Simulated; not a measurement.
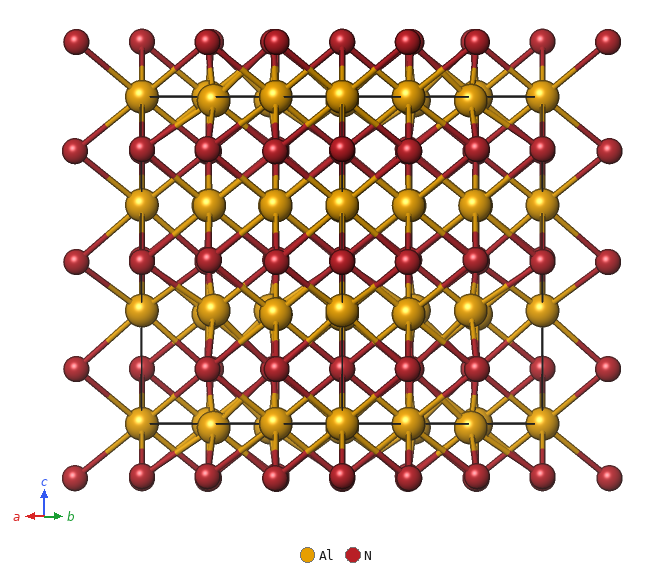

Crystal structure, ball-and-stick style, seen along [110]. One simulation cell is outlined, and atoms on its boundary appear in each equivalent place. Some neighbours outside the box are added.

Cell dimensions are a = 8.35 Å, b = 8.35 Å, c = 8.35 Å, α = 60.00°, β = 60.00°, γ = 60.00°.

The composition is Al₂₇N₂₆.

Q: To which lattice type does it belong?

A: Face-centred cubic.

Q: Give the coordination environment of N.

A: Six Al in a distorted octahedral arrangement at about 1.9 to 2.0 Å.

Q: What extended units do the bonds make?

A: The bonds build a three-dimensional framework.

Origin of the cell: an entry, possibly a prediction, of the Crystallography Open Database, repeated into a supercell with a point defect put in. The atoms were relaxed in a fixed cell with the program, DFT, PBE, plane-wave PAW, scalar-relativistic.

At this level of theory the cell isn't at rest (compressed, at 42 GPa), so its distances can differ from those at equilibrium, the more so the softer the solid.

Cost: the run behind this (53 atoms in its input) took 3 min of wall time on one thread of Arm Neoverse V2, with a peak memory of 0.9 GiB. Command: `dft run input.yaml --threads 1 --pin off --max-ram 3072MiB --backend cpu --events-out ev --progress --plain --runs-dir out`. The host was shared, so the time is rough. The program was a development build.
